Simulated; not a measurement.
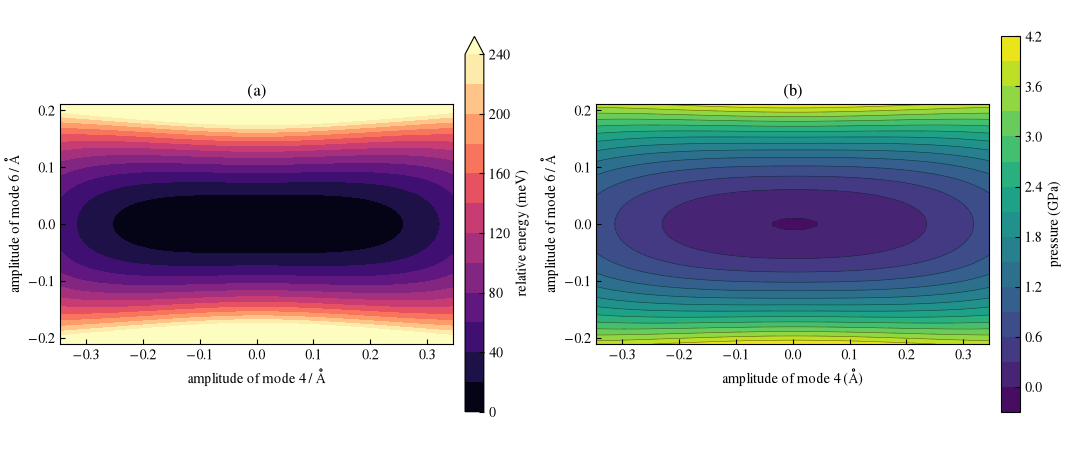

InSb (Imm2, No. 44; 2 atoms in the cell). The energy is mapped over two normal modes frozen in (zone-centre modes of the 2-atom cell of this scan). Coordinates scanned: (1) amplitude of mode 4 (14 cm⁻¹), largest displacement; (2) amplitude of mode 6 (128 cm⁻¹), largest displacement. Nothing is relaxed (the cell and all other modes fixed). Grid: 5 × 5 points; 15 points were computed and 10 follow by symmetry. Points are written as (first, second). Energies: meV per cell, counted from the lowest grid point. These are results of DFT PBEsol, scalar-relativistic, plane waves, PAW, not measurements. Settings: cutoff 420 eV, k-mesh 16×16×16, gaussian smearing 0.15 eV, no spin polarisation.

Panel (a) is the energy and panel (b) the computed pressure on the same grid.

In the figure: filled contours, one colour for all values above the top of the scale. Between grid points the surface is interpolated.

How does the pressure vary over the map, and what is it at the lowest grid point?

It runs from −0.01 GPa at (0.000 Å, 0.000 Å) to 4.18 GPa at (0.000 Å, −0.211 Å). At the lowest grid point, (0.000 Å, 0.000 Å), it is −0.01 GPa.

PAW datasets: the set soft_1.

Timing: the run behind this (2 atoms in its input) needed 21 min on 2 threads of Arm Neoverse N1. The command was `dft run input.yaml --threads 2 --pin off --max-ram 4096MiB --backend cpu --events-out ev --progress --plain --runs-dir out`. The host was shared with other jobs. The program was a development build.
